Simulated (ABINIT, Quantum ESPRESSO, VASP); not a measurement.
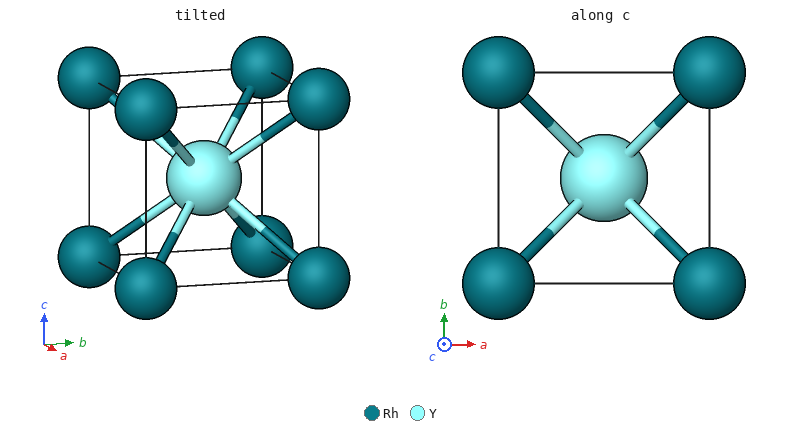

YRh, caesium chloride (CsCl, B2) type, space group Pm-3m (No. 221), a = 3.407 Å, b = 3.407 Å, c = 3.407 Å, α = 90.00°, β = 90.00°, γ = 90.00° (19.77 Å³/atom). The figure gives a ball-and-stick picture of the atoms, viewed slightly off an axis and along the c axis. Lines trace the edges of the conventional unit cell. The cell is a structure as deposited in the Crystallography Open Database.

The cell was scaled uniformly, at fixed shape and fractional positions, in three programs or potential sets. Alike in all runs: functional PBE; k mesh 8 × 8 × 8 on the run's cell of 2 atoms; occupations fermi-dirac, width 0.05 eV; no spin polarisation; no spin-orbit coupling.

Energies from ABINIT (JTH PAW PBE v2.0):

| volume (Å³/atom) | E − E(lowest point) (meV/atom) |
| --- | --- |
| 18.587 | 54.83 |
| 18.983 | 30.81 |
| 19.378 | 14.08 |
| 19.774 | 4.01 |
| 20.169 | 0.00 |
| 20.565 | 1.27 |
| 20.960 | 7.38 |

Question: What equilibrium volume and bulk modulus do these points give?

Answer: V0 = 20.27 Å³/atom (a0 = 3.435 Å), B0 = 109 GPa and B0′ = 4.4. V0 lies 2.5 % above the volume of the cell as given.

The same fit in all programs:

```tsv
program	V0 (Å³/atom)	a0 (Å)	B0 (GPa)	B0′
ABINIT (JTH PAW PBE v2.0)	20.27	3.435	109	4.4
Quantum ESPRESSO (SSSP 1.3 efficiency)	?	?	?	?
VASP (PBE potentials, release 64 Rh_pv, Y_sv)	20.25	3.434	109	4.4
```

Question: What does Quantum ESPRESSO (SSSP 1.3 efficiency) give?

Answer: V0 = 20.23 Å³/atom, a0 = 3.433 Å, B0 = 109 GPa and B0′ = 4.4. The other rows span 20.25 to 20.27 Å³/atom and 109 to 109 GPa.

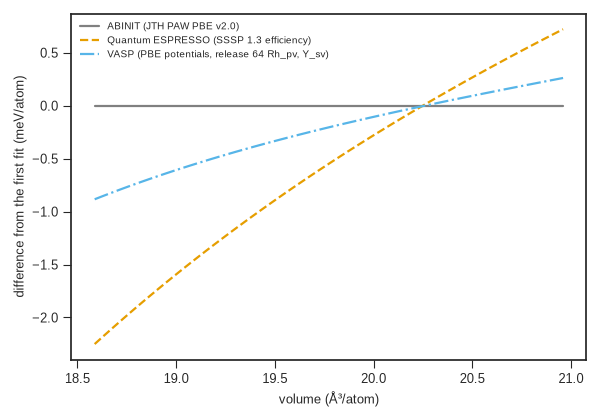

Each fitted curve, counted from its own minimum, less that of ABINIT (JTH PAW PBE v2.0). With one functional throughout, the spread comes from potentials, basis sets and numerical settings; B0′ is uncertain by a few tenths over so narrow a range.

Wall times with 2 atoms in the input: PBE equation of state in Quantum ESPRESSO, 3.1 min on one thread of Arm Neoverse V1. The times give a sense of scale. The hosts were shared with other jobs. Quantum ESPRESSO was version 7.5.
